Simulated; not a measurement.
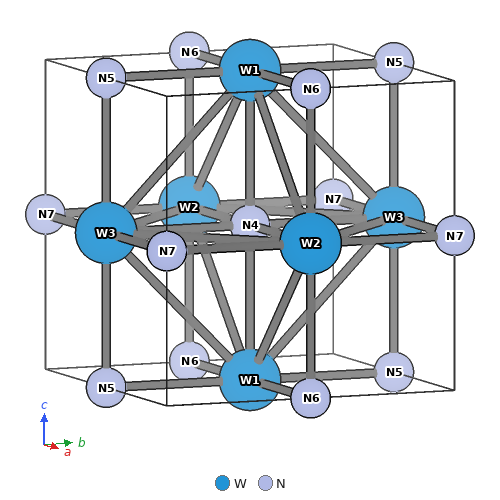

The system is W₃N₄ (Pm-3m, No. 221; 7 atoms in the cell); the picture shows the reference structure. The energy is mapped over two homogeneous strains (x, y and z along the cube axes). The first coordinate is: engineering shear strain xz; the second: normal strain along z. Nothing is relaxed (symmetry fixes all fractional coordinates). The grid has 7 × 7 points; 28 points were computed and 21 follow by symmetry. Points are written as (first, second). All energies are given in meV/atom relative to the lowest grid point. Computed with DFT LDA, scalar-relativistic, plane waves, PAW. Settings: cutoff 520 eV, k-mesh 10×10×10, gaussian smearing 0.15 eV, no spin polarisation.

Its coordinates:

```
CELL_PARAMETERS angstrom
4.15709 0.00000 0.00000
0.00000 4.15709 0.00000
0.00000 0.00000 4.15709
ATOMIC_POSITIONS crystal
W 0.50000 0.50000 0.00000
W 0.00000 0.50000 0.50000
W 0.50000 0.00000 0.50000
N 0.50000 0.50000 0.50000
N 0.50000 0.00000 0.00000
N 0.00000 0.50000 0.00000
N 0.00000 0.00000 0.50000
```

The input of one point:

```yaml
crystal:
  lattice:
    - [4.1570909591, 0.0, 0.0]
    - [0.0, 4.1570909591, 0.0]
    - [0.0, 0.0, 4.1570909591]
  atoms:
    - { symbol: W, position: [0.5, 0.5, 0.0] }
    - { symbol: W, position: [0.0, 0.5, 0.5] }
    - { symbol: W, position: [0.5, 0.0, 0.5] }
    - { symbol: "N", position: [0.5, 0.5, 0.5] }
    - { symbol: "N", position: [0.5, 0.0, 0.0] }
    - { symbol: "N", position: [0.0, 0.5, 0.0] }
    - { symbol: "N", position: [0.0, 0.0, 0.5] }
basis:
  ecutwfc: 520.0
kpoints:
  mp_grid: { grid: [10, 10, 10] }
hamiltonian:
  xc: lda
  pseudopotentials: { kind: paw, paw: { folder: soft_1 } }
scf:
  occupations: { method: gaussian, width: 0.15 }
output:
  forces: true
  stress: true
  eigenvalues: true
  write_density: true
  write_potential: true
  elf: true
  volumetric_format: npy
```

Range: engineering shear strain xz from −14.0 to 14.0 %; normal strain along z from −7.00 to 7.00 %.

Predict the map.

The lowest grid point is at (0.0 %, 0.00 %). It is the only kind of minimum in the scanned range. The highest grid point, (−14.0 %, −7.00 %), lies 233 meV/atom above the lowest. Round the minimum the two coordinates are nearly uncoupled.

```
normal strain along z ↓, engineering shear strain xz →  −14.0  −9.3  −4.7  0.0  4.7  9.3  14.0
                                                  7.00    124   111   101   97  101  111   124
                                                  4.67     76    62    52   48   52   62    76
                                                  2.33     44    29    19   13   19   29    44
                                                  0.00     35    17     6    0    6   17    35
                                                 −2.33     56    36    22   16   22   36    56
                                                 −4.67    119    95    78   72   78   95   119
                                                 −7.00    233   205   186  180  186  205   233
```

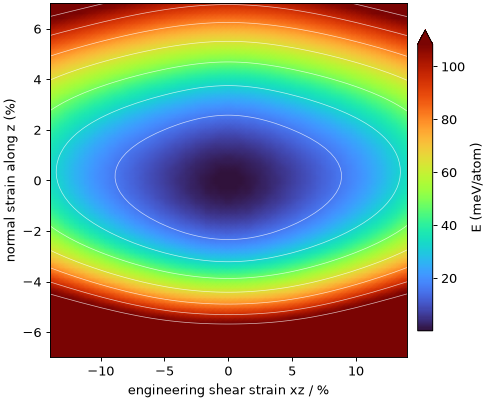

The picture shows a smooth colour map with a few white contour lines, one colour for all values above the top of the scale. Between grid points the surface is interpolated.

The whole map (28 points run) took 14 min on 4 threads of Arm Neoverse N1, with other jobs on the host.
